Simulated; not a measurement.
# Bismuth, A7 rhombohedral under PBE: convergence with the Gaussian smearing

How small must the Gaussian smearing width be for energy and pressure to settle? The geometry was relaxed under PBE beforehand and stays fixed; 7 values are run, from 0.01 to 1.0 eV. Wanted are the values from which on the energy stays within 10 and 1 meV/atom, and the pressure within 0.5 GPa, of the narrowest run. Within the series other settings stay, but some runs also write fields, which adds to their time. Spin polarisation is left out.

Method: DFT PBE, plane waves with PAW, scalar-relativistic.

**What is known from experiment.**

The bulk lattice constants in the hexagonal setting are a = 4.546 ± 0.0005 Å and c = 11.862 ± 0.001 Å, from earlier X-ray diffraction on a single crystal at room temperature, quoted in [7]. Thermal expansion makes them larger than those of a static lattice, by roughly 0.3% in a and 0.5% in c. The two atoms of the primitive cell lie 5.54 Å apart along the trigonal axis at room temperature, a literature value quoted in [1]; this is not the shortest Bi–Bi distance.

An 80 nm epitaxial film on Si(111) gave a mean a of 4.545 Å (standard deviation 0.0096 Å) and a mean c of 11.870 Å (0.0015 Å) [7]. Another film on Si(111) gave c = 11.86 ± 0.01 Å [6]. Scanning tunnelling microscopy on a Bi(111) film shows bilayer steps of 4.0 Å [9], in keeping with c/3.

Shubnikov–de Haas oscillations of an undoped single crystal at 2 K have a frequency of 6.352 T for the T-point hole pocket, with the field along the trigonal axis [2]. The hole Fermi energy derived from them is 11.5 meV, and the hole concentration 2.93 × 10¹⁷ cm⁻³ [2]. The overlap between the L-point electron band and the T-point hole band is about 37 meV at 4.2 K, as quoted in [2].

Raman spectra of a bulk crystal show the Eg mode at 70 cm⁻¹ and the A1g mode at 97 cm⁻¹ [4]. Coherent phonons in a 16 nm polycrystalline film at room temperature give 2.93 THz for A1g [10], or about 98 cm⁻¹. At room temperature anharmonicity lowers this mode by a few cm⁻¹ from its harmonic frequency. Earlier powder values are 69.0 and 94.5 cm⁻¹, quoted in [5], and a 40 nm evaporated film gave 69 and 94 cm⁻¹ [3]; both A1g values are somewhat low against the usual 97–98 cm⁻¹.

The extreme-ultraviolet reflectivity of a (0001) crystal peaks 0.6 eV above the Fermi level, which is placed at a photon energy of 24 eV; a calculation ties this peak to the energy where the empty states are densest [1]. The next large peak lies 3.10 ± 0.01 eV higher and is assigned to the deeper 5d level [1]. Tabulated levels quoted there, relative to the Fermi level, are −24.4 ± 0.6 eV (5d5/2) and −26.5 ± 0.5 eV (5d3/2) [1]; their difference of 2.1 eV is too uncertain to test the splitting, which is usually put near 3 eV.

In photoemission, a 12-bilayer Bi(111) film on InAs(111)A has a surface resonance 2 eV below the Fermi level at normal emission [11].

The remaining values are doubtful guides to the bulk. Evaporated films of 5–20 nm have modes at 73 and 98 cm⁻¹, a rise ascribed to phonon confinement in small grains [3]. Strained films on Si(111) give 72.7–75.8 cm⁻¹ for Eg and 98.7–101.0 cm⁻¹ for A1g, taken as a sign of departure from the rhombohedral structure [5], though higher frequencies alone do not prove a change of symmetry. A 4 nm Bi(110) film on sapphire has a slightly compressed mean layer spacing of 3.24 Å [8].

Sources

[1] "Coherent energy exchange between carriers and phonons in Peierls-distorted bismuth unveiled by broadband XUV pulses" (2021, arXiv:2103.03137)
[2] "P-type doping of elemental bismuth with indium, gallium and tin: a novel doping mechanism in solids" (2014, arXiv:1409.4358)
[3] "Raman Signal Reveals the Rhombohedral Crystallographic Structure in Ultra-thin Layers of Bismuth Thermally Evaporated on Amorphous Substrate" (2021, arXiv:2103.09400)
[4] "Method of Mechanical Exfoliation of Bismuth with Micro-Trench Structures" (2023, arXiv:2311.01321)
[5] "The Crystalline Structure of Thin Bismuth Layers Grown on Silicon (111) Substrates" (2022, doi:10.3390/ma15144847)
[6] "Phase-Selective Epitaxy of Trigonal and Orthorhombic Bismuth Thin Films on Si (111)" (2023, doi:10.3390/nano13142143)
[7] "Structural properties of Bi thin film grown on Si (111) by quasi-van der Waals epitaxy" (2022, doi:10.1038/s41598-022-06472-5)
[8] "Controlling the growth of Bi(110) and Bi(111) films on an insulating substrate" (2016, arXiv:1611.04556)
[9] "Surface Landau levels and spin states in bismuth (111) ultrathin films" (2016, doi:10.1038/ncomms10814)
[10] "Ultrafast scattering dynamics of coherent phonons in Bi$_{1-x}$Sb$_{x}$ in the Weyl semimetal phase" (2021, arXiv:2102.02397)
[11] "Bi monocrystal formation on InAs(111)A and B substrates" (2018, arXiv:1807.00306)

The runs below aren't set against these values.

## (1) The system as given

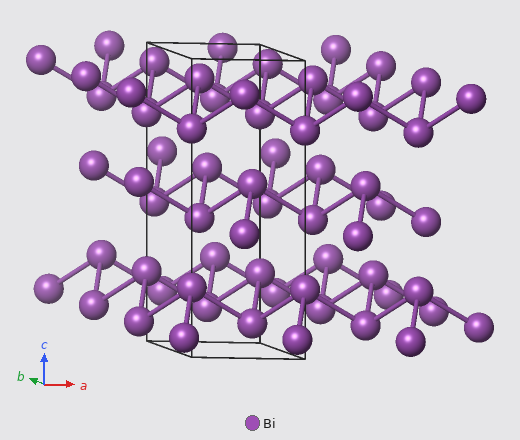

The structure, seen slightly off an axis (bismuth purple). 2×2×1 conventional cells are drawn; the run uses a primitive one. Any atoms on the faces are drawn again on the opposite ones, and bonded neighbours outside are added.

As a file:

```cif
data_structure
_symmetry_space_group_name_H-M 'R-3m:H'
_symmetry_Int_Tables_number 166
_cell_length_a 4.5849
_cell_length_b 4.5849
_cell_length_c 12.1403
_cell_angle_alpha 90.000
_cell_angle_beta 90.000
_cell_angle_gamma 120.000
_cell_volume 221.01
loop_
_atom_site_label
_atom_site_type_symbol
_atom_site_symmetry_multiplicity
_atom_site_Wyckoff_symbol
_atom_site_fract_x
_atom_site_fract_y
_atom_site_fract_z
_atom_site_occupancy
Bi1 Bi 6 c 0.33333 0.66667 0.90038 1
```

## (2) Width 0.01 eV

The run at 0.01 eV.

Contents of input.yaml:

```yaml
crystal:
  lattice:
    - [2.2924582305, 1.3235513765, 4.0467531177]
    - [-2.2924582305, 1.3235513765, 4.0467531177]
    - [0.0, -2.647102753, 4.0467531177]
  atoms:
    - { symbol: Bi, position: [0.2337113826, 0.2337113826, 0.2337113826] }
    - { symbol: Bi, position: [0.7662886174, 0.7662886174, 0.7662886174] }
hamiltonian:
  xc: pbe
  pseudopotentials:
    kind: paw
    paw:
      Bi: "pseudopotentials/Bi.paw"
basis:
  ecutwfc: 420
  fft_grid_basis: typed
kpoints:
  mp_grid: { grid: [8, 8, 8], shift: [0, 0, 0] }
magnetization:
  spin_polarized: false
scf:
  occupations: { method: gaussian, width: 0.01 }
  lower_state_search: "off"
output:
  stress: true
```

The run is started by

```console
dft run input.yaml --threads 1 --pin off --max-ram 3584MiB --backend cpu --events-out ev --progress --plain --runs-dir out
```

Log (excerpt; [...] marks lines left out):

```text
[...]
Pseudopotentials: kind: paw
Pseudopotential: Bi, paw, valence charge 15, recommended cutoff 420 eV (normal), <dir>
Functional definition: PBE
[...]
Crystal: 2 atoms, lattice volume = 73.672 Å³
Basis set: ecut = 420 eV, 1465 PW (Γ)
Bands: 19, of which v1, the nominal top of the filled ones, is band 15 counted from 1 (14 counted from 0)
Symmetry: 12 space group operations
Space group: R-3m (ITA 166), of the structure as read, at distance tolerance 4.2e-5 Å
k-points: 65 of 512
[...]
SCF iter   1: F=—  HF=-24793.109839 eV  |F-HF|=—  |Δ(HF+E_count)|=         —  Δρ=1.10e-3  dr2=8.14e-4  ethr=1.77e-3  ⟨swp⟩=6.7  Hψ=6211  notcnv=0
[...]
SCF iter   6: F=-24793.109975 eV  HF=-24793.109975 eV  |F-HF|=4.40e-10  |Δ(HF+E_count)|=   8.20e-8  Δρ=1.79e-6  dr2=2.35e-9  ethr=3.33e-10  ⟨swp⟩=5.0  Hψ=4726  notcnv=0
[...]
SCF converged after 6 iterations
Free energy (F): -24793.109975 eV
[...]
E sigma→0 (E₀):  -24793.109923 eV
Entropy (-TS):   -0.000105 eV (-0.053 meV/atom)
Fermi energy:    9.006988 eV
[...]
--- Stress (GPa, compression-positive) ---
        0.000083      -0.000000      -0.000000
        0.000000       0.000083       0.000000
       -0.000000       0.000000      -0.045474
  P = ⅓ Tr σ = -0.0151 GPa (-0.151 kbar)
```

Wall time 6.3 s (1 thread of Intel Xeon Platinum 8259CL at 2.50GHz (Skylake/Cascade Lake), shared host); peak memory 0.56 GiB.

## (3) Width 0.03 eV

The run at 0.03 eV.

Changes to input.yaml since step 2:

```diff
@@ -22,3 +22,3 @@
 scf:
-  occupations: { method: gaussian, width: 0.01 }
+  occupations: { method: gaussian, width: 0.03 }
   lower_state_search: "off"
```

The run is started by

```console
dft run input.yaml --threads 1 --pin off --max-ram 3584MiB --backend cpu --events-out ev --progress --plain --runs-dir out
```

Log (excerpt; [...] marks lines left out):

```text
[...]
[... 3 set-up lines as earlier in the session ...]
[...]
Crystal: 2 atoms, lattice volume = 73.672 Å³
Basis set: ecut = 420 eV, 1465 PW (Γ)
Bands: 19, of which v1, the nominal top of the filled ones, is band 15 counted from 1 (14 counted from 0)
[... 2 set-up lines as earlier in the session ...]
k-points: 65 of 512
[...]
SCF iter   1: F=—  HF=-24793.110564 eV  |F-HF|=—  |Δ(HF+E_count)|=         —  Δρ=1.09e-3  dr2=7.91e-4  ethr=1.77e-3  ⟨swp⟩=6.6  Hψ=6362  notcnv=0
[...]
SCF iter   6: F=-24793.110191 eV  HF=-24793.110191 eV  |F-HF|=8.88e-10  |Δ(HF+E_count)|=   1.71e-8  Δρ=1.27e-6  dr2=1.46e-9  ethr=1.13e-10  ⟨swp⟩=2.9  Hψ=4892  notcnv=0
[...]
SCF converged after 6 iterations
Free energy (F): -24793.110191 eV
[...]
E sigma→0 (E₀):  -24793.110023 eV
Entropy (-TS):   -0.000335 eV (-0.168 meV/atom)
Fermi energy:    9.017317 eV
[...]
--- Stress (GPa, compression-positive) ---
       -0.001425      -0.000000      -0.000000
       -0.000000      -0.001425       0.000000
       -0.000000      -0.000000      -0.042300
  P = ⅓ Tr σ = -0.0151 GPa (-0.151 kbar)
```

Wall time 5.7 s (1 thread of Intel Xeon Platinum 8259CL at 2.50GHz (Skylake/Cascade Lake), shared host); peak memory 0.55 GiB.

## (4) Width 0.1 eV

The run at 0.1 eV.

Changes to input.yaml since step 3:

```diff
@@ -22,3 +22,3 @@
 scf:
-  occupations: { method: gaussian, width: 0.03 }
+  occupations: { method: gaussian, width: 0.1 }
   lower_state_search: "off"
```

The run is started by

```console
dft run input.yaml --threads 1 --pin off --max-ram 3584MiB --backend cpu --events-out ev --progress --plain --runs-dir out
```

Log (excerpt; [...] marks lines left out):

```text
[...]
[... 3 set-up lines as earlier in the session ...]
[...]
Crystal: 2 atoms, lattice volume = 73.672 Å³
Basis set: ecut = 420 eV, 1465 PW (Γ)
Bands: 19, of which v1, the nominal top of the filled ones, is band 15 counted from 1 (14 counted from 0)
[... 2 set-up lines as earlier in the session ...]
k-points: 65 of 512
[...]
SCF iter   1: F=—  HF=-24793.111488 eV  |F-HF|=—  |Δ(HF+E_count)|=         —  Δρ=1.10e-3  dr2=8.07e-4  ethr=1.77e-3  ⟨swp⟩=6.1  Hψ=6122  notcnv=0
[...]
SCF iter   6: F=-24793.111036 eV  HF=-24793.111036 eV  |F-HF|=7.24e-10  |Δ(HF+E_count)|=   8.67e-9  Δρ=1.19e-6  dr2=1.17e-9  ethr=6.92e-11  ⟨swp⟩=2.7  Hψ=4773  notcnv=0
[...]
SCF converged after 6 iterations
Free energy (F): -24793.111036 eV
[...]
E sigma→0 (E₀):  -24793.110377 eV
Entropy (-TS):   -0.001317 eV (-0.658 meV/atom)
Fermi energy:    9.062049 eV
[...]
--- Stress (GPa, compression-positive) ---
       -0.005886      -0.000000      -0.000000
       -0.000000      -0.005886       0.000000
       -0.000000      -0.000000      -0.033281
  P = ⅓ Tr σ = -0.0150 GPa (-0.150 kbar)
```

Wall time 5.5 s (1 thread of Intel Xeon Platinum 8259CL at 2.50GHz (Skylake/Cascade Lake), shared host); peak memory 0.55 GiB.

## (5) Width 0.2 eV

The run at 0.2 eV.

Changes to input.yaml since step 4:

```diff
@@ -22,3 +22,3 @@
 scf:
-  occupations: { method: gaussian, width: 0.1 }
+  occupations: { method: gaussian, width: 0.2 }
   lower_state_search: "off"
```

The run is started by

```console
dft run input.yaml --threads 1 --pin off --max-ram 3584MiB --backend cpu --events-out ev --progress --plain --runs-dir out
```

Log (excerpt; [...] marks lines left out):

```text
[...]
[... 3 set-up lines as earlier in the session ...]
[...]
Crystal: 2 atoms, lattice volume = 73.672 Å³
Basis set: ecut = 420 eV, 1465 PW (Γ)
Bands: 19, of which v1, the nominal top of the filled ones, is band 15 counted from 1 (14 counted from 0)
[... 2 set-up lines as earlier in the session ...]
k-points: 65 of 512
[...]
SCF iter   1: F=—  HF=-24793.112901 eV  |F-HF|=—  |Δ(HF+E_count)|=         —  Δρ=1.14e-3  dr2=8.84e-4  ethr=1.77e-3  ⟨swp⟩=5.5  Hψ=5492  notcnv=0
[...]
SCF iter   6: F=-24793.112932 eV  HF=-24793.112932 eV  |F-HF|=7.93e-10  |Δ(HF+E_count)|=   4.96e-8  Δρ=1.65e-6  dr2=2.11e-9  ethr=3.23e-10  ⟨swp⟩=3.5  Hψ=5100  notcnv=0
[...]
SCF converged after 6 iterations
Free energy (F): -24793.112932 eV
[...]
E sigma→0 (E₀):  -24793.110337 eV
Entropy (-TS):   -0.005190 eV (-2.595 meV/atom)
Fermi energy:    9.099390 eV
[...]
--- Stress (GPa, compression-positive) ---
       -0.012512      -0.000000      -0.000000
       -0.000000      -0.012512      -0.000000
       -0.000000       0.000000      -0.011088
  P = ⅓ Tr σ = -0.0120 GPa (-0.120 kbar)
```

Wall time 4.9 s (1 thread of Intel Xeon Platinum 8259CL at 2.50GHz (Skylake/Cascade Lake), shared host); peak memory 0.56 GiB.

## (6) Width 0.3 eV

The run at 0.3 eV.

Changes to input.yaml since step 5:

```diff
@@ -22,3 +22,3 @@
 scf:
-  occupations: { method: gaussian, width: 0.2 }
+  occupations: { method: gaussian, width: 0.3 }
   lower_state_search: "off"
```

The run is started by

```console
dft run input.yaml --threads 1 --pin off --max-ram 3584MiB --backend cpu --events-out ev --progress --plain --runs-dir out
```

Log (excerpt; [...] marks lines left out):

```text
[...]
[... 3 set-up lines as earlier in the session ...]
[...]
Crystal: 2 atoms, lattice volume = 73.672 Å³
Basis set: ecut = 420 eV, 1465 PW (Γ)
Bands: 19, of which v1, the nominal top of the filled ones, is band 15 counted from 1 (14 counted from 0)
[... 2 set-up lines as earlier in the session ...]
k-points: 65 of 512
[...]
SCF iter   1: F=—  HF=-24793.116609 eV  |F-HF|=—  |Δ(HF+E_count)|=         —  Δρ=1.15e-3  dr2=9.19e-4  ethr=1.77e-3  ⟨swp⟩=5.4  Hψ=5399  notcnv=0
[...]
SCF iter   6: F=-24793.116487 eV  HF=-24793.116487 eV  |F-HF|=5.71e-8  |Δ(HF+E_count)|=   6.00e-7  Δρ=9.57e-6  dr2=9.31e-8  ethr=3.33e-10  ⟨swp⟩=4.0  Hψ=5308  notcnv=0
[...]
SCF converged after 6 iterations
Free energy (F): -24793.116487 eV
[...]
E sigma→0 (E₀):  -24793.109391 eV
Entropy (-TS):   -0.014193 eV (-7.096 meV/atom)
Fermi energy:    9.117446 eV
[...]
--- Stress (GPa, compression-positive) ---
       -0.013591      -0.000000      -0.000000
       -0.000000      -0.013591       0.000000
       -0.000000      -0.000000       0.013790
  P = ⅓ Tr σ = -0.0045 GPa (-0.045 kbar)
```

Wall time 7 s (1 thread of Intel Xeon Platinum 8259CL at 2.50GHz (Skylake/Cascade Lake), shared host); peak memory 0.55 GiB.

## (7) Width 0.6 eV

The run at 0.6 eV.

Changes to input.yaml since step 6:

```diff
@@ -22,3 +22,3 @@
 scf:
-  occupations: { method: gaussian, width: 0.3 }
+  occupations: { method: gaussian, width: 0.6 }
   lower_state_search: "off"
@@ -26 +26,5 @@
   stress: true
+  write_density: true
+  write_potential: true
+  elf: true
+  volumetric_format: npy
```

The run is started by

```console
dft run input.yaml --threads 1 --pin off --max-ram 3584MiB --backend cpu --events-out ev --progress --plain --runs-dir out
```

Log (excerpt; [...] marks lines left out):

```text
band count auto-derived: 20 (N_el = 30.0; filled up to band 15; 19 by the electrons, moments and atoms)
[...]
[... 3 set-up lines as earlier in the session ...]
[...]
Crystal: 2 atoms, lattice volume = 73.672 Å³
Basis set: ecut = 420 eV, 1465 PW (Γ)
Bands: 20, of which v1, the nominal top of the filled ones, is band 15 counted from 1 (14 counted from 0)
[... 2 set-up lines as earlier in the session ...]
k-points: 65 of 512
[...]
SCF iter   1: F=—  HF=-24793.150586 eV  |F-HF|=—  |Δ(HF+E_count)|=         —  Δρ=1.01e-3  dr2=1.01e-3  ethr=1.77e-3  ⟨swp⟩=5.3  Hψ=5734  notcnv=0
[...]
SCF iter   7: F=-24793.149870 eV  HF=-24793.149870 eV  |F-HF|=1.68e-9  |Δ(HF+E_count)|=   5.74e-8  Δρ=2.71e-6  dr2=7.63e-9  ethr=3.33e-10  ⟨swp⟩=11.0  Hψ=10092  notcnv=0
[...]
SCF converged after 7 iterations
Free energy (F): -24793.149870 eV
[...]
E sigma→0 (E₀):  -24793.091727 eV
Entropy (-TS):   -0.116286 eV (-58.143 meV/atom)
Fermi energy:    9.125080 eV
[...]
--- Stress (GPa, compression-positive) ---
        0.085532      -0.000000      -0.000000
        0.000000       0.085532      -0.000000
       -0.000000       0.000000       0.120279
  P = ⅓ Tr σ = 0.0971 GPa (0.971 kbar)
--- Band table (eV; the first three rows and the last of 65) ---
  k-point 0: bands = ["-13.8114", "-13.8114", "-13.6777", "-13.6777", "-13.6644", "-13.5174", "-13.5075", "-13.5075", "-13.3975", "-13.3975", "-3.7455", "1.4406", "7.5860", "7.9547", "7.9547", "11.4754", "11.9151", "11.9151", "14.6717", "14.9003"]
[...]
```

Wall time 10 s (1 thread of Intel Xeon Platinum 8259CL at 2.50GHz (Skylake/Cascade Lake), shared host); peak memory 0.56 GiB.

## (8) Width 1.0 eV

The run at 1.0 eV.

Changes to input.yaml since step 7:

```diff
@@ -22,3 +22,3 @@
 scf:
-  occupations: { method: gaussian, width: 0.6 }
+  occupations: { method: gaussian, width: 1.0 }
   lower_state_search: "off"
@@ -26,5 +26 @@
   stress: true
-  write_density: true
-  write_potential: true
-  elf: true
-  volumetric_format: npy
```

The run is started by

```console
dft run input.yaml --threads 1 --pin off --max-ram 3584MiB --backend cpu --events-out ev --progress --plain --runs-dir out
```

Log (excerpt; [...] marks lines left out):

```text
band count auto-derived: 21 (N_el = 30.0; filled up to band 15; 19 by the electrons, moments and atoms)
[...]
[... 3 set-up lines as earlier in the session ...]
[...]
Crystal: 2 atoms, lattice volume = 73.672 Å³
Basis set: ecut = 420 eV, 1465 PW (Γ)
Bands: 21, of which v1, the nominal top of the filled ones, is band 15 counted from 1 (14 counted from 0)
[... 2 set-up lines as earlier in the session ...]
k-points: 65 of 512
[...]
SCF iter   1: F=—  HF=-24793.284497 eV  |F-HF|=—  |Δ(HF+E_count)|=         —  Δρ=1.18e-3  dr2=2.00e-3  ethr=1.77e-3  ⟨swp⟩=5.3  Hψ=6062  notcnv=0
[...]
SCF iter   7: F=-24793.283469 eV  HF=-24793.283469 eV  |F-HF|=2.18e-8  |Δ(HF+E_count)|=   4.67e-9  Δρ=6.56e-6  dr2=3.41e-8  ethr=3.33e-10  ⟨swp⟩=5.0  Hψ=5028  notcnv=0
[...]
SCF converged after 7 iterations
Free energy (F): -24793.283469 eV
[...]
E sigma→0 (E₀):  -24793.043587 eV
Entropy (-TS):   -0.479763 eV (-239.882 meV/atom)
Fermi energy:    9.126956 eV
[...]
--- Stress (GPa, compression-positive) ---
        0.575086      -0.000000      -0.000000
       -0.000000       0.575086       0.000000
       -0.000000       0.000000       0.402358
  P = ⅓ Tr σ = 0.5175 GPa (5.175 kbar)
```

It took 6 s on 1 thread of Intel Xeon Platinum 8259CL at 2.50GHz (Skylake/Cascade Lake), shared host; peak memory 0.56 GiB.

## (9) The series

Energies count from the run at 0.01 eV.

```tsv
smearing (eV)	F (meV/atom)	E(σ → 0) (meV/atom)	P (GPa)	SCF cycles	CPU time
0.01	0.00	0.00	-0.02	6	6.3 s
0.03	-0.11	-0.05	-0.02	6	5.7 s
0.1	-0.53	-0.23	-0.02	6	5.5 s
0.2	-1.48	-0.21	-0.01	6	4.9 s
0.3	-3.26	0.27	0.00	6	7 s
0.6	-19.95	9.10	0.10	7	10 s
1.0	-86.75	33.17	0.52	7	6 s
```

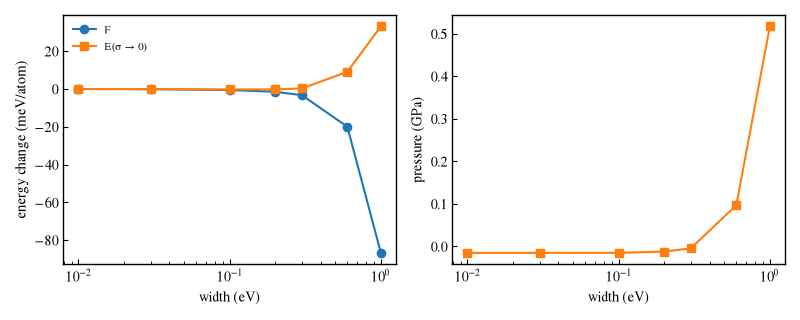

Energy and pressure against the Gaussian smearing width.

## (10) Summary of results

| quantity | value |
| --- | --- |
| E(σ → 0) stays within 10 meV/atom of 0.01 eV | up to 0.6 eV |
| E(σ → 0) stays within 1 meV/atom | up to 0.3 eV |
| pressure stays within 0.5 GPa | up to 0.6 eV |
| pressure at 0.01 eV | -0.02 GPa |
| energy of a separate run on a finer mesh (14×14×14) | +5.3 meV/atom from 0.01 eV |

In words: At 1.0 eV the energy differs by +33.2 meV/atom and the pressure by +0.5 GPa. Over the range F shifts by -86.7 meV/atom, while E(σ → 0) shifts by +33.2. In theory F falls as the square of the width under this scheme, but here the ratio is not steady: the mesh at narrow widths, or a density of states that varies over the wide ones, can both cause that. The mesh (8×8×8) is fixed, so the narrowest widths carry a k-point error of their own. The yardstick itself is unsettled by 5.3 meV/atom against the finer mesh, so the thresholds above hold only within this series, and wider smearing, which averages over more states, can land nearer the fine-mesh value than the narrowest does. The cell taken over is 4 % larger than the measured one (35.39 Å³/atom, COD).
